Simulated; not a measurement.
Run report: Be$_{16}$C$_{7}$ (charge +4), geometry relaxation (part 2 of 3)

Be$_{16}$C$_{7}$ (defect cell, 23 atoms in the cell, total charge +4); DFT PBE, scalar-relativistic, plane waves, PAW, no spin polarisation; cutoff 420 eV, 4×4×4 k-mesh, Gaussian smearing of 0.05 eV. The structure derives from an entry of the Crystallography Open Database. It belongs to a series of runs on one base structure; here: C vacancy, atoms relaxed.

Geometry of the input (Å; fractional positions):
```
-4.3285  -4.3285  0.0000
-4.3285  0.0000  -4.3285
0.0000  -4.3285  -4.3285
Be 0.3750  0.3750  0.3750
Be 0.8750  0.3750  0.3750
Be 0.3750  0.8750  0.3750
Be 0.8750  0.8750  0.3750
Be 0.3750  0.3750  0.8750
Be 0.8750  0.3750  0.8750
Be 0.3750  0.8750  0.8750
Be 0.8750  0.8750  0.8750
Be 0.1250  0.1250  0.1250
Be 0.6250  0.1250  0.1250
Be 0.1250  0.6250  0.1250
Be 0.6250  0.6250  0.1250
Be 0.1250  0.1250  0.6250
Be 0.6250  0.1250  0.6250
Be 0.1250  0.6250  0.6250
Be 0.6250  0.6250  0.6250
C  0.5000  -0.0000  0.5000
C  0.0000  0.5000  0.5000
C  0.5000  0.5000  0.5000
C  0.0000  -0.0000  1.0000
C  0.5000  -0.0000  1.0000
C  -0.0000  0.5000  1.0000
C  0.5000  0.5000  1.0000
```

Log, continued:
```
SCF iter   1: F=—  HF=-3278.234590 eV  |F-HF|=—  |Δ(HF+E_count)|=         —  Δρ=3.07e-3  dr2=3.95e-2  ethr=1.47e-3  ⟨swp⟩=2.9  Hψ=805  notcnv=0  defer=136
preconditioner: auto → Kerker (q_TF=auto, 2.285 Å⁻¹)  [metal: Δε(μ)=0.042 eV  Ē_g=12.251 eV  σ=0.050 eV  W_gap=0.44  n_scr=26 (ndim 8)  ℏωp=21.8 eV  f_vac=0.000  D(μ)=7.23/eV (n_scr^D=58)]
SCF iter   2: F=—  HF=-3278.228230 eV  |F-HF|=—  |Δ(HF+E_count)|=   6.36e-3  Δρ=1.06e-3  dr2=5.69e-3  ethr=7.05e-5  ⟨swp⟩=1.1  Hψ=477  notcnv=0  defer=136
SCF iter   3: F=—  HF=-3278.227048 eV  |F-HF|=—  |Δ(HF+E_count)|=   1.18e-3  Δρ=4.59e-4  dr2=1.27e-3  ethr=1.02e-5  ⟨swp⟩=1.0  Hψ=272  notcnv=0  defer=136
SCF iter   4: F=—  HF=-3278.226638 eV  |F-HF|=—  |Δ(HF+E_count)|=   4.10e-4  Δρ=1.20e-4  dr2=3.98e-5  ethr=2.26e-6  ⟨swp⟩=2.5  Hψ=465  notcnv=0  defer=136
SCF iter   5: F=—  HF=-3278.226664 eV  |F-HF|=—  |Δ(HF+E_count)|=   2.53e-5  Δρ=3.83e-5  dr2=1.57e-6  ethr=7.10e-8  ⟨swp⟩=2.0  Hψ=475  notcnv=0  defer=136
SCF iter   6: F=-3278.226664 eV  HF=-3278.226664 eV  |F-HF|=6.25e-8  |Δ(HF+E_count)|=   5.31e-7  Δρ=9.71e-6  dr2=1.53e-7  ethr=2.26e-9  ⟨swp⟩=15.9  Hψ=3074  notcnv=0
SCF 6 converged in 6 iterations: F = -3278.226664 eV  dr2 = 1.53e-7
  greatest PAW one-centre occupation: 0.633 electrons in one spin orbital (limit 2), on the C atom at site 22 (counted from 0), in its partial waves of l = 0
relax step   6: F+E_penalty+E_count = -3278.22666414 eV  Δ(F+E_penalty+E_count) = -1.826e-3 eV  max|allowed force component| = 5.983e-2 eV/Å  Δτ_max = 0.0213 Å  (6 SCF iters, dr2 threshold 1.26e-6 eV, accepted)
SCF iter   1: F=—  HF=-3278.234019 eV  |F-HF|=—  |Δ(HF+E_count)|=         —  Δρ=1.19e-3  dr2=4.79e-3  ethr=1.50e-4  ⟨swp⟩=2.9  Hψ=838  notcnv=0  defer=137
preconditioner: auto → Kerker (q_TF=auto, 2.285 Å⁻¹)  [metal: Δε(μ)=0.042 eV  Ē_g=12.212 eV  σ=0.050 eV  W_gap=0.42  n_scr=26 (ndim 8)  ℏωp=21.8 eV  f_vac=0.000  D(μ)=5.83/eV (n_scr^D=58)]
SCF iter   2: F=—  HF=-3278.233112 eV  |F-HF|=—  |Δ(HF+E_count)|=   9.07e-4  Δρ=4.99e-4  dr2=1.18e-3  ethr=8.55e-6  ⟨swp⟩=1.4  Hψ=479  notcnv=0  defer=136
SCF iter   3: F=—  HF=-3278.232829 eV  |F-HF|=—  |Δ(HF+E_count)|=   2.83e-4  Δρ=1.81e-4  dr2=2.11e-4  ethr=2.11e-6  ⟨swp⟩=2.2  Hψ=401  notcnv=0  defer=136
SCF iter   4: F=—  HF=-3278.232804 eV  |F-HF|=—  |Δ(HF+E_count)|=   2.45e-5  Δρ=5.35e-5  dr2=7.42e-6  ethr=3.78e-7  ⟨swp⟩=2.5  Hψ=465  notcnv=0  defer=136
SCF iter   5: F=-3278.232802 eV  HF=-3278.232803 eV  |F-HF|=3.30e-8  |Δ(HF+E_count)|=   1.55e-6  Δρ=1.78e-5  dr2=5.53e-7  ethr=1.19e-9  ⟨swp⟩=13.5  Hψ=3061  notcnv=0
SCF 7 converged in 5 iterations: F = -3278.232802 eV  dr2 = 5.53e-7
relax step   7: F+E_penalty+E_count = -3278.23280249 eV  Δ(F+E_penalty+E_count) = -6.138e-3 eV  max|allowed force component| = 1.443e-2 eV/Å  Δτ_max = 0.0099 Å  (5 SCF iters, dr2 threshold 6.68e-7 eV, accepted)
iter 1 solved again at ethr=9.86e-10 eV; its pass at ethr=3.10e-3 eV (dr2=5.52e-7 eV) is discarded
SCF iter   1: F=—  HF=-3278.232807 eV  |F-HF|=—  |Δ(HF+E_count)|=         —  Δρ=1.78e-5  dr2=5.52e-7  ethr=9.86e-10  ⟨swp⟩=1.0  Hψ=1008  notcnv=0
preconditioner: auto → Kerker (q_TF=auto, 2.285 Å⁻¹)  [metal: Δε(μ)=0.043 eV  Ē_g=12.217 eV  σ=0.050 eV  W_gap=0.42  n_scr=26 (ndim 8)  ℏωp=21.8 eV  f_vac=0.000  D(μ)=5.81/eV (n_scr^D=58)]
SCF iter   2: F=—  HF=-3278.232803 eV  |F-HF|=—  |Δ(HF+E_count)|=   4.51e-6  Δρ=1.15e-5  dr2=2.73e-7  ethr=9.86e-10  ⟨swp⟩=1.0  Hψ=272  notcnv=0
SCF iter   3: F=-3278.232803 eV  HF=-3278.232803 eV  |F-HF|=1.01e-8  |Δ(HF+E_count)|=   2.48e-8  Δρ=2.07e-6  dr2=1.84e-8  ethr=1.79e-10  ⟨swp⟩=6.0  Hψ=1916  notcnv=0
SCF 8 converged in 3 iterations: F = -3278.232803 eV  dr2 = 1.84e-8
relax step   8: F+E_penalty+E_count = -3278.23280258 eV  Δ(F+E_penalty+E_count) = -9.013e-8 eV  max|allowed force component| = 1.442e-2 eV/Å  Δτ_max = 0.0000 Å  (3 SCF iters, accepted)
```

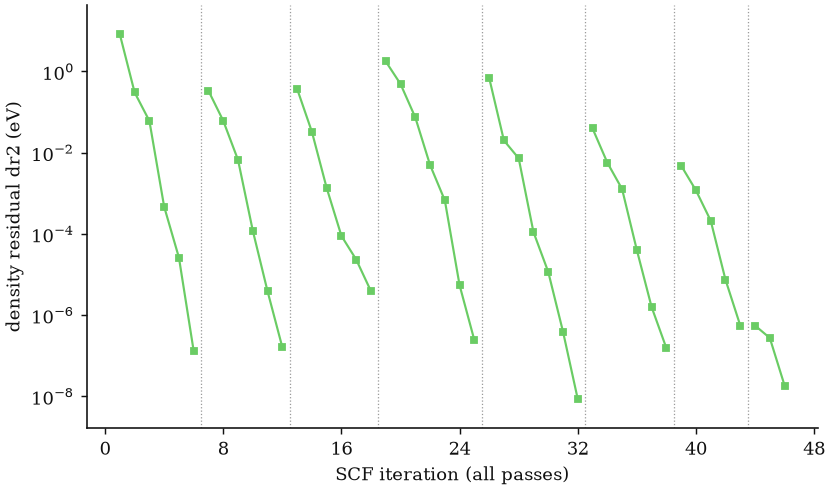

Figure 1. Convergence of the self-consistent field: density residual dr2 against the SCF iteration. The dotted lines part the SCF passes of the relaxation: geometry steps, rejected trials and re-solves on a re-selected basis. The 8 passes take 3 to 7 iterations each, 46 in all.

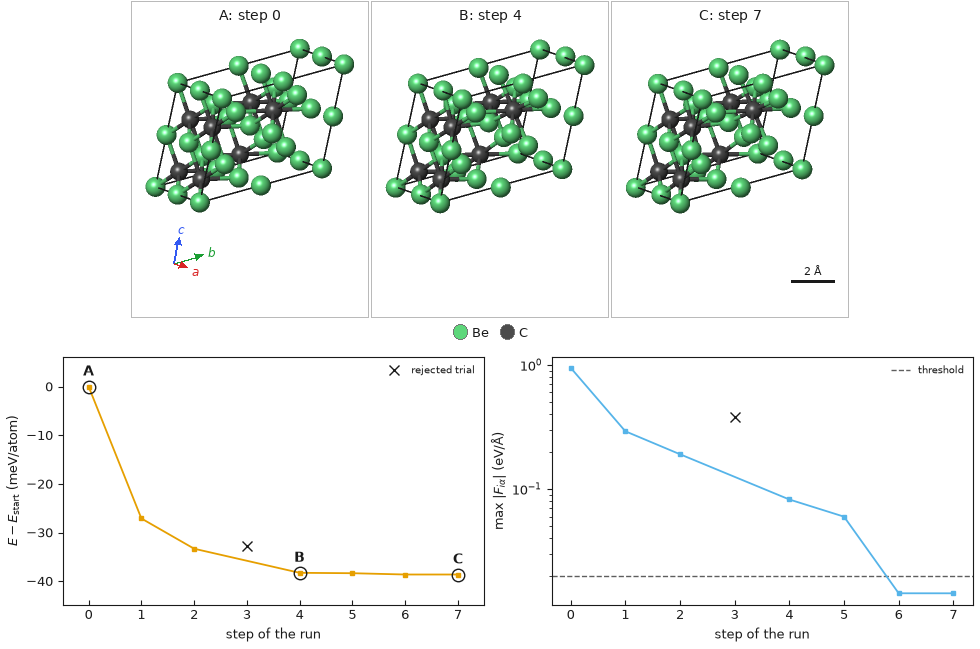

Figure 2. Frames of the relaxation (ball-and-stick view of the cell of the calculation (origin shifted), seen slightly off an axis) above the curves, on which the letters mark them (the first geometry is step 0 here and step 1 in the log).

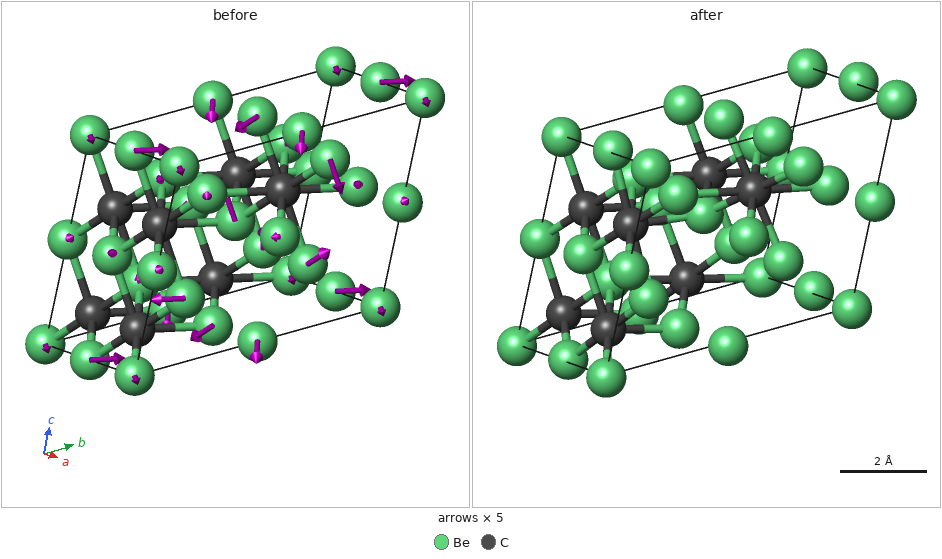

Figure 3. Before (left) and after (right) the relaxation, at one scale (ball-and-stick view of the cell of the calculation (origin shifted), seen slightly off an axis). The pink arrows give the displacements, magnified 5 times. The largest moves, 0.18 Å, are those of 8 atoms (Be2, Be3, Be4, Be8 and others). C stays in place. The cell stays as it was. Distances before and after: Be13–C17 1.874 → 1.822 Å, Be10–C23 1.874 → 1.826 Å, Be10–C17 1.874 → 1.891 Å. Among the angles that change: C17–Be14–C19 109.5° → 114.2°. Over 7 geometry steps the energy falls by 38.6 meV per atom. Largest force component: 0.95 eV/Å at the start, 0.014 eV/Å at the end. The line search rejected the trial step at point 3 (counted from 0) and went back. (Atoms are counted from 1 in the order of the input.)

```
SCF converged after 3 iterations
Free energy (F): -3278.232803 eV
Harris-Foulkes:  -3278.232803 eV  (|F-HF|=1.01e-8)
Internal energy: -3278.225536 eV  (E = F + TS)
E sigma→0 (E₀):  -3278.229169 eV
Entropy (-TS):   -0.007267 eV (-0.316 meV/atom)
Fermi energy:    7.691322 eV
--- Per-component energies (eV) ---
  E_band       = 135.346756
  E_kinetic    = 917.070753
  E_local      = -800.185348  (includes V_loc(G=0)·N_el)
  E_nonlocal   = 251.281894
  E_hartree    = 271.447562
  E_xc         = -621.608923
  E_vxc        = -709.612562  (∫ρ·V_xc dr)
  E_paw        = -1644.798557  (= ΣΔE_a)
  E_vpaw       = -66.104219  (= ΣTr[D̂ρ^β])
  E_aug_tail   = 0.000044  (compensation charges beyond the density's cutoff)
  E_ewald      = -1651.432962
  E_smearing   = -0.007267  (= −TS)
  E_closure    = -0.000000  (closes the sum)
  E_deformation_potential = 75.477211  (in the stress; not in F)
  Σ components = -3278.232803   (vs F -3278.232803, Δ=0.00e0)
--- Forces (eV/Å), atoms counted from 1 ---
  atom   1  Be    -0.01442418     0.01442418     0.01442418
  atom   2  Be     0.00927239    -0.00927239     0.00927239
  atom   3  Be     0.00927239     0.00927239    -0.00927239
  atom   4  Be    -0.00927239    -0.00927239    -0.00927239
  atom   5  Be    -0.01442418    -0.01442418    -0.01442418
  atom   6  Be     0.01442418     0.01442418    -0.01442418
  atom   7  Be     0.01442418    -0.01442418     0.01442418
  atom   8  Be    -0.00927239     0.00927239     0.00927239
  atom   9  Be     0.00927239    -0.00927239    -0.00927239
  atom  10  Be    -0.01442418     0.01442418    -0.01442418
  atom  11  Be    -0.01442418    -0.01442418     0.01442418
  atom  12  Be     0.01442418     0.01442418     0.01442418
  atom  13  Be     0.00927239     0.00927239     0.00927239
  atom  14  Be    -0.00927239    -0.00927239     0.00927239
  atom  15  Be    -0.00927239     0.00927239    -0.00927239
  atom  16  Be     0.01442418    -0.01442418    -0.01442418
  atom  17  C     -0.00000000     0.00000000     0.00000000
  atom  18  C     -0.00000000    -0.00000000    -0.00000000
  atom  19  C      0.00000000    -0.00000000    -0.00000000
  atom  20  C     -0.00000000     0.00000000    -0.00000000
  atom  21  C      0.00000000     0.00000000     0.00000000
  atom  22  C      0.00000000     0.00000000    -0.00000000
  atom  23  C      0.00000000     0.00000000     0.00000000
  max |Σ_I F_I| component: 9.71e-17 eV/Å
--- Stress (GPa, compression-positive) ---
       37.060971       0.000000       0.000000
       -0.000000      37.060971       0.000000
        0.000000      -0.000000      37.060971
  P = ⅓ Tr σ = 37.0610 GPa (370.610 kbar)
--- Band table (eV; the first three rows and the last of 8) ---
  k-point 0: bands = ["-5.7028", "-3.1934", "-3.1934", "-3.1934", "-2.9632", "-2.4396", "-2.4396", "0.0475", "0.8924", "0.8924", "0.8924", "2.7296", "2.7296", "2.7296", "4.4836", "4.4836", "4.4836", "4.8420", "4.8420", "4.8420", "4.9570", "6.6448", "6.6448", "7.3446", "7.3446", "7.3446", "8.2214", "8.2214", "8.2214", "10.9152", "10.9152", "11.1635", "13.1823", "13.1823", "13.1823", "13.9915", "13.9915", "13.9915", "14.1650", "14.1650", "14.1650", "14.8620", "14.8620", "14.8620", "15.2459", "15.2459", "15.2459", "15.6104", "15.6104", "15.9322", "16.5500"]
  k-point 1: bands = ["-5.4785", "-3.8056", "-3.1296", "-3.1296", "-3.0337", "-2.6121", "-2.6121", "0.5409", "1.2670", "1.2670", "1.7795", "2.2587", "3.1767", "3.1767", "3.9028", "3.9028", "4.2931", "4.7711", "4.9679", "4.9679", "5.9719", "6.0407", "6.0407", "6.7015", "6.7616", "6.9605", "6.9605", "7.9114", "7.9114", "11.3201", "11.8013", "11.8013", "12.3323", "13.0849", "13.0849", "13.7287", "13.9285", "13.9285", "14.2581", "14.2581", "15.3820", "15.4006", "15.4449", "15.4449", "15.5888", "15.7331", "15.7331", "16.4650", "16.4650", "16.5589", "16.9667"]
  k-point 2: bands = ["-4.9652", "-4.6229", "-3.0767", "-2.9426", "-2.9426", "-2.8991", "-2.8991", "1.2180", "1.6003", "1.9627", "1.9627", "2.7680", "2.7680", "3.2372", "4.3584", "4.3811", "4.5816", "4.5816", "4.6209", "4.6209", "5.2980", "5.2980", "5.5344", "5.6422", "6.4986", "6.4986", "7.4874", "7.7281", "7.7281", "9.4819", "12.3469", "12.3469", "12.9394", "13.2731", "13.2731", "13.7274", "13.7893", "13.7893", "14.6171", "14.6171", "15.4834", "15.7862", "15.7862", "16.4737", "17.2558", "17.2558", "17.4963", "17.6432", "17.6432", "17.9377", "17.9499"]
  k-point 7: bands = ["-4.3911", "-4.3711", "-4.3711", "-3.6490", "-2.6481", "-2.6043", "-2.6043", "1.7219", "1.9733", "1.9733", "2.6464", "2.9876", "3.1934", "3.5545", "3.7907", "3.7907", "4.5157", "4.5157", "4.5253", "4.8979", "4.8979", "5.1678", "5.2950", "5.4447", "6.2673", "6.3669", "6.3669", "6.5773", "8.6247", "10.5291", "10.5291", "11.4723", "14.2650", "14.2650", "14.4289", "14.8177", "14.9456", "15.0851", "15.1739", "15.1739", "15.3104", "15.6797", "15.6797", "15.7770", "16.6391", "16.6391", "17.0031", "17.3417", "17.4160", "17.4160", "17.9012"]
--- Relaxed structure (8 steps of the walk, 7 accepted, 0 SCFs on fresh bases) ---
  F+E_penalty+E_count = -3278.23280258 eV   max|allowed force component| = 1.442e-2 eV/Å
  atoms:
    - { symbol: Be, position: [0.3781986100659003, 0.3781986100659003, 0.3654041698022992] }
    - { symbol: Be, position: [0.8629883706339192, 0.4110348880982428, 0.36298837063391914] }
    - { symbol: Be, position: [0.41103488809824285, 0.8629883706339192, 0.36298837063391914] }
    - { symbol: Be, position: [0.8629883706339192, 0.8629883706339191, 0.3629883706339193] }
    - { symbol: Be, position: [0.3781986100659003, 0.3781986100659003, 0.8781986100659007] }
    - { symbol: Be, position: [0.8654041698022987, 0.3781986100659005, 0.8781986100659005] }
    - { symbol: Be, position: [0.3781986100659004, 0.8654041698022987, 0.8781986100659005] }
    - { symbol: Be, position: [0.8629883706339191, 0.8629883706339191, 0.9110348880982427] }
    - { symbol: Be, position: [0.13701162936608083, 0.13701162936608083, 0.08896511190175752] }
    - { symbol: Be, position: [0.6218013899340996, 0.13459583019770086, 0.12180138993409986] }
    - { symbol: Be, position: [0.13459583019770083, 0.6218013899340996, 0.12180138993409986] }
    - { symbol: Be, position: [0.6218013899340995, 0.6218013899340995, 0.12180138993409995] }
    - { symbol: Be, position: [0.1370116293660808, 0.1370116293660808, 0.637011629366081] }
    - { symbol: Be, position: [0.5889651119017573, 0.13701162936608074, 0.637011629366081] }
    - { symbol: Be, position: [0.1370116293660808, 0.5889651119017574, 0.637011629366081] }
    - { symbol: Be, position: [0.6218013899340996, 0.6218013899340995, 0.6345958301977013] }
    - { symbol: C, position: [0.5, 0.0, 0.5] }
    - { symbol: C, position: [0.0, 0.5, 0.5] }
    - { symbol: C, position: [0.5, 0.5, 0.5] }
    - { symbol: C, position: [0.0, 0.0, 1.0] }
    - { symbol: C, position: [0.5, 0.0, 1.0] }
    - { symbol: C, position: [0.0, 0.5, 1.0] }
    - { symbol: C, position: [0.5, 0.5, 1.0] }
```

Trajectory as extended XYZ (Å, eV, eV/Å), 8 frames, from step=1 to step=8:
```
23
Lattice="-4.3285 -4.3285 0.0000 -4.3285 0.0000 -4.3285 0.0000 -4.3285 -4.3285" Properties=species:S:1:pos:R:3:forces:R:3 step=1 energy=-3277.34421
Be   -3.2464   -3.2464   -3.2464    0.1126  -0.1126  -0.1126
Be   -5.4106   -5.4106   -3.2464   -0.9489   0.9489  -0.9489
Be   -5.4106   -3.2464   -5.4106   -0.9489  -0.9489   0.9489
Be   -7.5748   -5.4106   -5.4106    0.9489   0.9489   0.9489
Be   -3.2464   -5.4106   -5.4106    0.1126   0.1126   0.1126
Be   -5.4106   -7.5748   -5.4106   -0.1126  -0.1126   0.1126
Be   -5.4106   -5.4106   -7.5748   -0.1126   0.1126  -0.1126
Be   -7.5748   -7.5748   -7.5748    0.9489  -0.9489  -0.9489
Be   -1.0821   -1.0821   -1.0821   -0.9489   0.9489   0.9489
Be   -3.2464   -3.2464   -1.0821    0.1126  -0.1126   0.1126
Be   -3.2464   -1.0821   -3.2464    0.1126   0.1126  -0.1126
Be   -5.4106   -3.2464   -3.2464   -0.1126  -0.1126  -0.1126
Be   -1.0821   -3.2464   -3.2464   -0.9489  -0.9489  -0.9489
Be   -3.2464   -5.4106   -3.2464    0.9489   0.9489  -0.9489
Be   -3.2464   -3.2464   -5.4106    0.9489  -0.9489   0.9489
Be   -5.4106   -5.4106   -5.4106   -0.1126   0.1126   0.1126
C    -2.1642   -4.3285   -2.1642    0.0000   0.0000   0.0000
C    -2.1642   -2.1642   -4.3285    0.0000   0.0000   0.0000
C    -4.3285   -4.3285   -4.3285    0.0000   0.0000   0.0000
C     0.0000   -4.3285   -4.3285    0.0000   0.0000   0.0000
C    -2.1642   -6.4927   -4.3285    0.0000   0.0000   0.0000
C    -2.1642   -4.3285   -6.4927    0.0000   0.0000   0.0000
C    -4.3285   -6.4927   -6.4927    0.0000   0.0000   0.0000
```

Timing: the PBE relaxation behind this (23 atoms in its input) took 14 s of wall time on 4 threads of Arm Neoverse V1, with a peak memory of 0.59 GiB. Command: `dft run input.yaml --threads 4 --pin off --max-ram 9216MiB --backend cpu --events-out ev --progress --plain --runs-dir out`. The host was shared, and the program was a development build.
